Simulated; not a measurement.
# HgSe (Fm-3m): notebook

One crystal, HgSe, is run at these levels: PBEsol, PBE; tasks: single point, equation of state, phonons.

Everything below comes from runs of the program. Logs are shortened: lines on timing, memory, paths and dates and some standing lists are left out, and cuts for length are marked.

## 1. The crystal as given

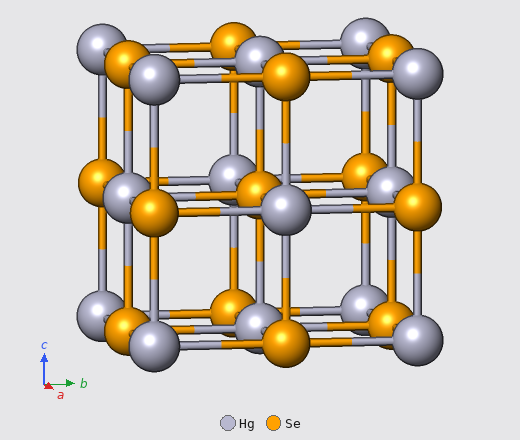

The structure, seen slightly off an axis (mercury light grey, selenium orange).

Measurements of this composition are mostly on another form, of space group No. 216.

## 2. Single point, PBEsol, 23.04 Å³/atom (volume scaled by 0.94)

input.yaml reads:

```yaml
crystal:
  lattice:
    - [0.0, 2.8453175664, 2.8453175664]
    - [2.8453175664, 0.0, 2.8453175664]
    - [2.8453175664, 2.8453175664, 0.0]
  atoms:
    - { symbol: Hg, position: [0.0, 0.0, 0.0] }
    - { symbol: Se, position: [0.5, 0.5, 0.5] }
hamiltonian:
  xc: pbesol
  pseudopotentials: { kind: paw }
kpoints:
  mp_grid: { grid: [8, 8, 8] }
scf:
  occupations: { method: fermi_dirac, width: 0.05 }
output:
  forces: true
  stress: true
  eigenvalues: true
```

Potentials or basis: built-in PAW.

The run is started by

```sh
$ dft run input.yaml --threads 2 --pin off --max-ram 5632MiB --backend cpu --events-out ev --progress --plain --runs-dir out
```

Standard output:

```text
Warning: RAYON_NUM_THREADS=2 ignored (pool sized by the plan → 2); use --threads N
Engine: dft, x86_64-unknown-linux-gnu
Pseudopotentials: kind: paw
Pseudopotential: Hg, paw, valence charge 20, recommended cutoff 420 eV (normal), Hg.paw
Pseudopotential: Se, paw, valence charge 16, recommended cutoff 420 eV (normal), Se.paw
Functional definition: PBEsol
  exchange = pbesol_x
  correlation = pbesol_c
Crystal: 2 atoms, lattice volume = 46.070 Å³
Basis set: ecut = 420 eV, 893 PW (Γ), exchange–correlation on 54×54×54 points (8 copies of the dense FFT grid, shifted against one another)
Bands: 22, of which v1, the nominal top of the filled ones, is band 18 counted from 1 (17 counted from 0)
Symmetry: 48 space group operations
Space group: Fm-3m (ITA 225), of the structure as read, at distance tolerance 3.6e-5 Å
k-points: 29 of 512
Non-local potential: Hg, projectors of the file, l = 0: 3, l = 1: 2, l = 2: 2, l = 3: 1
Non-local potential: Se, projectors of the file, l = 0: 2, l = 1: 2, l = 2: 3, l = 3: 1
PAW form: soft (Blöchl's): semilocal exchange-correlation on the pseudo side does not see the compensation charge
PAW frozen core: Hg, regenerated for the run's functional, and the local potential with it (the file was generated under x = pbe(κ = 0.804, μ = 0.2195149727645171), c = pbe(β = 0.06672455060314922))
PAW frozen core: Se, regenerated for the run's functional, and the local potential with it (the file was generated under x = pbe(κ = 0.804, μ = 0.2195149727645171), c = pbe(β = 0.06672455060314922))
PAW one-centre angular grid: Hg, 590 points (default); XC on 64 Gauss nodes
PAW one-centre angular grid: Se, 590 points (default); XC on 64 Gauss nodes
Initial density: superposition of atomic densities (neutral atoms: chi_scale 0, normalization atom), corrected by the library's trained network
Initial wavefunctions: pseudopotential atomic-orbital guess
Functional: x = pbesol(κ = 0.804, μ = 0.12345679012345678), c = pbesol(β = 0.046)
SCF iter   1: F=—  HF=-19092.455508 eV  |F-HF|=—  |Δ(HF+E_count)|=         —  Δρ=3.58e-3  dr2=7.71e-3  ethr=1.77e-3  ⟨swp⟩=5.8  Hψ=2710  notcnv=0
preconditioner: auto → LDOS  [metal: Δε(μ)=0.079 eV  Ē_g=11.275 eV  σ=0.050 eV  W_gap=0.36  n_scr=14 (ndim 8)  ℏωp=23.2 eV  f_vac=0.027  D(μ)=1.39/eV (n_scr^D=14)  β→1.0]
SCF iter   2: F=—  HF=-19092.454509 eV  |F-HF|=—  |Δ(HF+E_count)|=   9.99e-4  Δρ=2.19e-3  dr2=1.64e-3  ethr=2.14e-5  ⟨swp⟩=2.0  Hψ=1392  notcnv=0
SCF iter   3: F=—  HF=-19092.453808 eV  |F-HF|=—  |Δ(HF+E_count)|=   7.01e-4  Δρ=5.34e-4  dr2=2.29e-4  ethr=4.57e-6  ⟨swp⟩=2.0  Hψ=1146  notcnv=0
SCF iter   4: F=—  HF=-19092.453722 eV  |F-HF|=—  |Δ(HF+E_count)|=   8.58e-5  Δρ=1.56e-4  dr2=1.36e-5  ethr=6.37e-7  ⟨swp⟩=2.0  Hψ=1041  notcnv=0
SCF iter   5: F=—  HF=-19092.453714 eV  |F-HF|=—  |Δ(HF+E_count)|=   7.91e-6  Δρ=5.00e-5  dr2=1.48e-6  ethr=3.77e-8  ⟨swp⟩=2.0  Hψ=1050  notcnv=0
SCF iter   6: F=-19092.453714 eV  HF=-19092.453714 eV  |F-HF|=1.32e-9  |Δ(HF+E_count)|=   5.72e-7  Δρ=7.08e-6  dr2=1.75e-8  ethr=2.78e-10  ⟨swp⟩=3.0  Hψ=2781  notcnv=0
SCF 1 converged in 6 iterations: F = -19092.453714 eV  dr2 = 1.75e-8
SCF converged after 6 iterations
Free energy (F): -19092.453714 eV
Harris-Foulkes:  -19092.453714 eV  (|F-HF|=1.32e-9)
Internal energy: -19092.443109 eV  (E = F + TS)
E sigma→0 (E₀):  -19092.448412 eV
Entropy (-TS):   -0.010604 eV (-5.302 meV/atom)
Fermi energy:    11.809076 eV
--- Per-component energies (eV) ---
  E_band       = -766.641518
  E_kinetic    = 721.097411
  E_local      = -4855.812723  (includes V_loc(G=0)·N_el)
  E_nonlocal   = -515.023436
  E_hartree    = 2234.119671
  E_xc         = -321.679112
  E_vxc        = -359.032473  (∫ρ·V_xc dr)
  E_paw        = -11668.771339  (= ΣΔE_a)
  E_vpaw       = -226.103649  (= ΣTr[D̂ρ^β])
  E_aug_tail   = 0.000317  (compensation charges beyond the density's cutoff)
  E_ewald      = -4687.711001
  E_core_change = 1.337102  (= ΣΔE_core)
  E_smearing   = -0.010604  (= −TS)
  E_closure    = 0.000000  (closes the sum)
  Σ components = -19092.453714   (vs F -19092.453714, Δ=0.00e0)
--- Forces (eV/Å), atoms counted from 1 ---
  atom   1  Hg    -0.00000000    -0.00000000    -0.00000000
  atom   2  Se     0.00000000    -0.00000000     0.00000000
  max |Σ_I F_I| component: 7.03e-30 eV/Å
--- Stress (GPa, compression-positive) ---
       -0.721345      -0.000000      -0.000000
       -0.000000      -0.721345      -0.000000
        0.000000      -0.000000      -0.721345
  P = ⅓ Tr σ = -0.7213 GPa (-7.213 kbar)
--- Band table (eV; the first three rows and the last of 29) ---
  k-point 0: bands = ["-102.7777", "-51.1811", "-51.1811", "-51.1811", "-35.8125", "-35.8125", "-35.8109", "-35.8109", "-35.8109", "-1.9842", "5.1967", "5.1967", "5.2187", "5.2187", "5.2187", "10.4104", "10.6011", "10.6011", "10.6011", "20.9006", "20.9006", "20.9006"]
  k-point 1: bands = ["-102.7777", "-51.1813", "-51.1811", "-51.1811", "-35.8125", "-35.8125", "-35.8109", "-35.8109", "-35.8109", "-1.8539", "5.1099", "5.1099", "5.1822", "5.2571", "5.2571", "8.7606", "10.7826", "10.7826", "12.2917", "19.0185", "19.9988", "19.9988"]
  k-point 2: bands = ["-102.7777", "-51.1817", "-51.1812", "-51.1812", "-35.8124", "-35.8124", "-35.8109", "-35.8109", "-35.8109", "-1.5040", "4.9110", "4.9110", "5.0066", "5.3580", "5.3580", "7.3612", "11.2316", "11.2316", "13.7573", "17.3025", "18.4178", "18.4178"]
  k-point 28: bands = ["-102.7776", "-51.1820", "-51.1820", "-51.1816", "-35.8125", "-35.8123", "-35.8108", "-35.8108", "-35.8106", "-0.8975", "4.8363", "5.1569", "5.1569", "5.6107", "5.9681", "7.6665", "8.2328", "8.2328", "13.8731", "17.3676", "18.9998", "18.9998"]
```

Wall time 0.63 s (2 threads of Intel Xeon 6975P-C (Granite Rapids), shared host); peak memory 0.38 GiB.

What came out:

| Property | Result |
| --- | --- |
| Free energy | -19092.4537 eV |
| Pressure | -0.7 GPa |
| Band gap on the k mesh | none (metal or under the smearing width) |

## 3. Single point, PBEsol, 23.53 Å³/atom (volume scaled by 0.96)

Changes to input.yaml since step 2:

```diff
@@ -2,5 +2,5 @@
   lattice:
-    - [0.0, 2.8453175664, 2.8453175664]
-    - [2.8453175664, 0.0, 2.8453175664]
-    - [2.8453175664, 2.8453175664, 0.0]
+    - [0.0, 2.8653556743, 2.8653556743]
+    - [2.8653556743, 0.0, 2.8653556743]
+    - [2.8653556743, 2.8653556743, 0.0]
   atoms:
```

Potentials or basis: built-in PAW.

The run is started by

```sh
$ dft run input.yaml --threads 2 --pin off --max-ram 5632MiB --backend cpu --events-out ev --progress --plain --runs-dir out
```

Wall time 0.63 s (2 threads of Intel Xeon 6975P-C (Granite Rapids), shared host); peak memory 0.37 GiB.

The run converged. Its results:

```yaml
Free_energy: -19092.4451 eV
Pressure: -2.1 GPa
Band_gap_on_the_k_mesh: none (metal or under the smearing width)
```

## 4. Single point, PBEsol, 24.02 Å³/atom (volume scaled by 0.98)

Changes to input.yaml since step 3:

```diff
@@ -2,5 +2,5 @@
   lattice:
-    - [0.0, 2.8653556743, 2.8653556743]
-    - [2.8653556743, 0.0, 2.8653556743]
-    - [2.8653556743, 2.8653556743, 0.0]
+    - [0.0, 2.8851173723, 2.8851173723]
+    - [2.8851173723, 0.0, 2.8851173723]
+    - [2.8851173723, 2.8851173723, 0.0]
   atoms:
```

The run is started by

```sh
$ dft run input.yaml --threads 2 --pin off --max-ram 5632MiB --backend cpu --events-out ev --progress --plain --runs-dir out
```

Run time: 0.62 s. Hardware: 2 threads of Intel Xeon 6975P-C (Granite Rapids), shared host; peak memory 0.38 GiB.

The run converged. Its results:

```
Free energy            : -19092.4287 eV
Pressure               : -3.3 GPa
Band gap on the k mesh : none (metal or under the smearing width)
```

## 5. Single point, PBEsol, 24.51 Å³/atom

Changes to input.yaml since step 4:

```diff
@@ -2,5 +2,5 @@
   lattice:
-    - [0.0, 2.8851173723, 2.8851173723]
-    - [2.8851173723, 0.0, 2.8851173723]
-    - [2.8851173723, 2.8851173723, 0.0]
+    - [0.0, 2.904612, 2.904612]
+    - [2.904612, 0.0, 2.904612]
+    - [2.904612, 2.904612, 0.0]
   atoms:
```

The run is started by

```sh
$ dft run input.yaml --threads 2 --pin off --max-ram 5632MiB --backend cpu --events-out ev --progress --plain --runs-dir out
```

Wall time 0.63 s (2 threads of Intel Xeon 6975P-C (Granite Rapids), shared host); peak memory 0.38 GiB.

It converged, with:

```yaml
Free_energy: -19092.4055 eV
Pressure: -4.3 GPa
Band_gap_on_the_k_mesh: none (metal or under the smearing width)
```

## 6. Single point, PBEsol, 25.00 Å³/atom (volume scaled by 1.02)

Changes to input.yaml since step 5:

```diff
@@ -2,5 +2,5 @@
   lattice:
-    - [0.0, 2.904612, 2.904612]
-    - [2.904612, 0.0, 2.904612]
-    - [2.904612, 2.904612, 0.0]
+    - [0.0, 2.9238484017, 2.9238484017]
+    - [2.9238484017, 0.0, 2.9238484017]
+    - [2.9238484017, 2.9238484017, 0.0]
   atoms:
@@ -19 +19,5 @@
   eigenvalues: true
+  write_density: true
+  write_potential: true
+  elf: true
+  volumetric_format: npy
```

Potentials or basis: built-in PAW.

The run is started by

```sh
$ dft run input.yaml --threads 2 --pin off --max-ram 5632MiB --backend cpu --events-out ev --progress --plain --runs-dir out
```

It took 0.83 s on 2 threads of Intel Xeon 6975P-C (Granite Rapids), shared host; peak memory 0.39 GiB.

It converged, with:

- Free energy: -19092.3765 eV
- Pressure: -5.2 GPa
- Band gap on the k mesh: none (metal or under the smearing width)

## 7. Single point, PBEsol, 25.49 Å³/atom (volume scaled by 1.04)

input.yaml reads:

```yaml
crystal:
  lattice:
    - [0.0, 2.9428349622, 2.9428349622]
    - [2.9428349622, 0.0, 2.9428349622]
    - [2.9428349622, 2.9428349622, 0.0]
  atoms:
    - { symbol: Hg, position: [0.0, 0.0, 0.0] }
    - { symbol: Se, position: [0.5, 0.5, 0.5] }
hamiltonian:
  xc: pbesol
  pseudopotentials: { kind: paw }
kpoints:
  mp_grid: { grid: [8, 8, 8] }
scf:
  occupations: { method: fermi_dirac, width: 0.05 }
output:
  forces: true
  stress: true
  eigenvalues: true
```

The run is started by

```sh
$ dft run input.yaml --threads 2 --pin off --max-ram 5632MiB --backend cpu --events-out ev --progress --plain --runs-dir out
```

It took 0.62 s on 2 threads of Intel Xeon 6975P-C (Granite Rapids), shared host; peak memory 0.38 GiB.

The run converged. Its results:

- Free energy: -19092.3423 eV
- Pressure: -6.0 GPa
- Band gap on the k mesh: none (metal or under the smearing width)

## 8. Single point, PBEsol, 25.98 Å³/atom (volume scaled by 1.06)

Changes to input.yaml since step 7:

```diff
@@ -2,5 +2,5 @@
   lattice:
-    - [0.0, 2.9428349622, 2.9428349622]
-    - [2.9428349622, 0.0, 2.9428349622]
-    - [2.9428349622, 2.9428349622, 0.0]
+    - [0.0, 2.9615796394, 2.9615796394]
+    - [2.9615796394, 0.0, 2.9615796394]
+    - [2.9615796394, 2.9615796394, 0.0]
   atoms:
@@ -19 +19,5 @@
   eigenvalues: true
+  write_density: true
+  write_potential: true
+  elf: true
+  volumetric_format: npy
```

The run is started by

```sh
$ dft run input.yaml --threads 2 --pin off --max-ram 5632MiB --backend cpu --events-out ev --progress --plain --runs-dir out
```

Wall time 0.79 s (2 threads of Intel Xeon 6975P-C (Granite Rapids), shared host); peak memory 0.39 GiB.

It converged, with:

```yaml
Free_energy: -19092.3036 eV
Pressure: -6.6 GPa
Band_gap_on_the_k_mesh: none (metal or under the smearing width)
```

## 9. Equation of state, PBEsol

Potentials or basis: built-in PAW.

This step only gathers the single runs of the series.

What came out:

- Equilibrium volume: 22.80 Å³/atom (rough: see the caveat)
- Bulk modulus: 72 GPa (rough)

Energy against volume, from the lowest point:
```tsv
volume (Å³/atom)	energy (meV/atom)
23.035	0.00
23.525	4.32
24.015	12.52
24.506	24.10
24.996	38.62
25.486	55.72
25.976	75.05
```

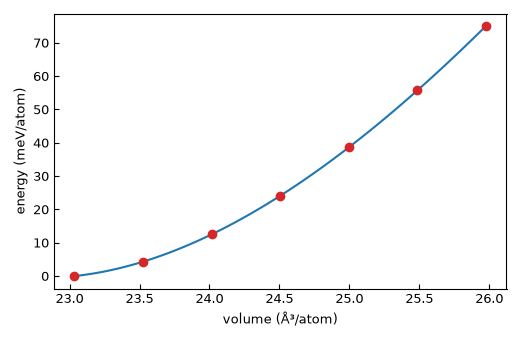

Energy against volume with the fitted curve.

Caveat: the fit and the pressures disagree, or the minimum lies at the end of the range. The run has no spin-orbit coupling, so splittings on Hg are missing.

(Continued in part 2 of 2.)
